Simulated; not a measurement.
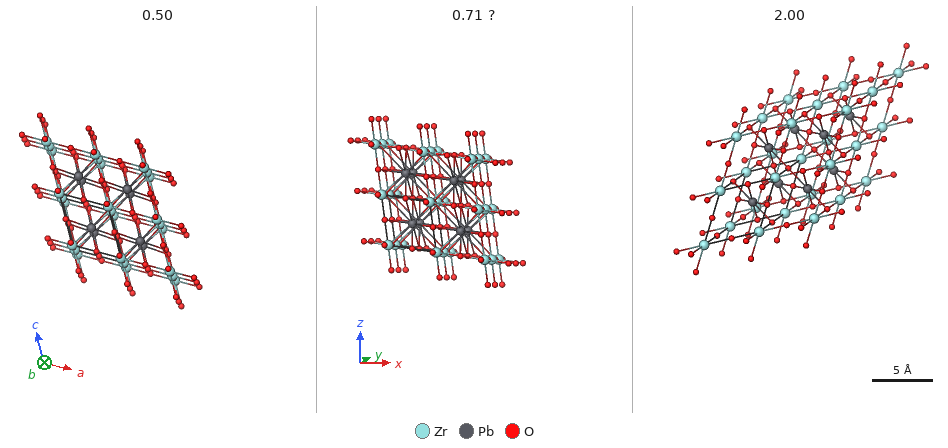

A crystal of ZrPbO3 (Pm-3m): the ratio of the cell's length along [111] to its lengths across, counted as 1 for the reference, is changed at fixed volume (a trigonal path), with the atoms kept at their fractional coordinates. x, y and z are the Cartesian axes of the input. A ball-and-stick model of the cell of the calculation, repeated 2 × 2 × 2 with one cell outlined, seen slightly off an axis.

All numbers below come from DFT PBEsol, scalar-relativistic, plane waves, PAW. Settings: plane-wave cutoff 420 eV; k-point mesh 8 × 8 × 8; occupations gaussian; smearing width 0.05 eV; no spin polarisation. Energies (free energies at the smearing named) are counted from the cell as listed in its source, which wasn't relaxed.

```
axial ratio over its reference value  ΔE (meV/atom)
                                0.50           2195
                                0.60           1051
                                0.71              ?
                                0.85            103
                                0.93             20
                                1.00              0
                                1.08             23
                                1.20            126
                                1.41            453
                                1.70           1067
                                2.00           1665
```

Estimate the missing energy from the other rows, and compare with the calculation.

A straight line between the two neighbours gives 634 meV/atom. A cubic through the four nearest rows (0.50, 0.60, 0.85, 0.93) gives, with Lagrange weights, (−0.2251)(2195) + (0.7840)(1051) + (0.7260)(103) + (−0.2849)(20) = 399 meV/atom. The calculation gives 463 meV/atom, so the cubic is 64 meV/atom too low and the straight line 171 meV/atom too high, as the curve bends upwards here.

The whole profile:

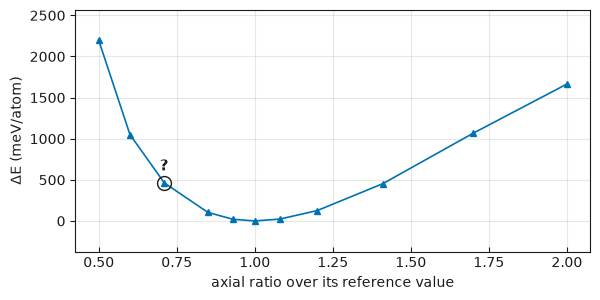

Time and hardware: 11 of the runs behind this (PBEsol single point; inputs of 5 atoms) took 11 to 18 s of wall time each (median 15 s), on one thread of Arm Neoverse N1. Launch command: `dft run input.yaml --threads 1 --pin off --max-ram 2560MiB --backend cpu --events-out ev --progress --plain --runs-dir out`. The hosts were shared with other jobs. The program was a development build.
